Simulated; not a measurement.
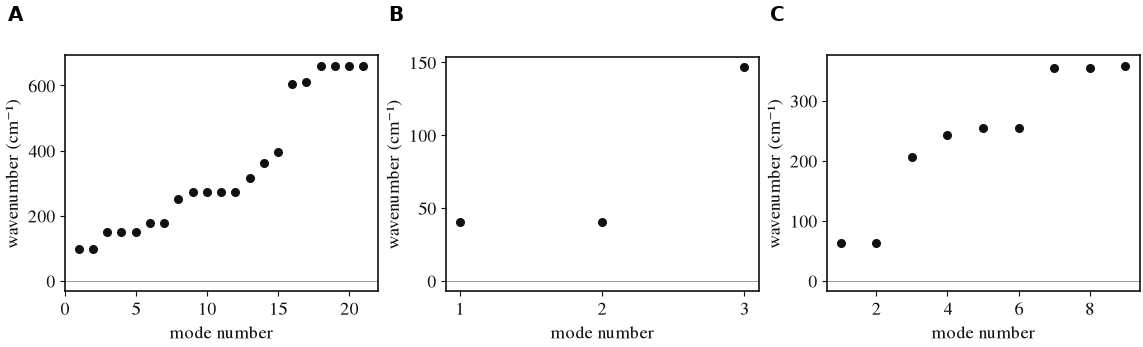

Each panel shows the zone-centre optical phonon frequencies (the three acoustic modes are left out) for one of these solids: AlGaAs₂, R3m (No. 160), 22.8 Å³/atom; Au, P6_3/mmc (No. 194), 17.0 Å³/atom; Ti₂AlC, P6_3/mmc (No. 194), 13.6 Å³/atom.

Method: harmonic phonon frequencies at the zone centre with atoms at rest in the given cell, without the long-range term of polar modes, the three translations left out, imaginary frequencies are negative; plane waves with PAW datasets, Γ-centred k mesh. Level: PBEsol, no spin polarisation.

**Match the panels to the solids.**

A is Ti₂AlC (modes from 97.2 to 659.5 cm⁻¹); B is Au (modes from 40.0 to 146.4 cm⁻¹); C is AlGaAs₂ (modes from 63.6 to 357.5 cm⁻¹).

For AlGaAs₂, limits of the calculation: response not fully shown to be converged on the k mesh.

For Au, limits of the calculation: metal sensitive to the k mesh.

For Ti₂AlC, limits of the calculation: metal sensitive to the k mesh.

Time and hardware: of two of the runs behind this (PBEsol phonon), the shorter took 84 s of wall time and the longer 1.9 min, on 1 to 2 threads of AMD EPYC 7R13 (Zen 3) or AMD EPYC 9R45 (Zen 5). The hosts were shared, and the program was a development build.
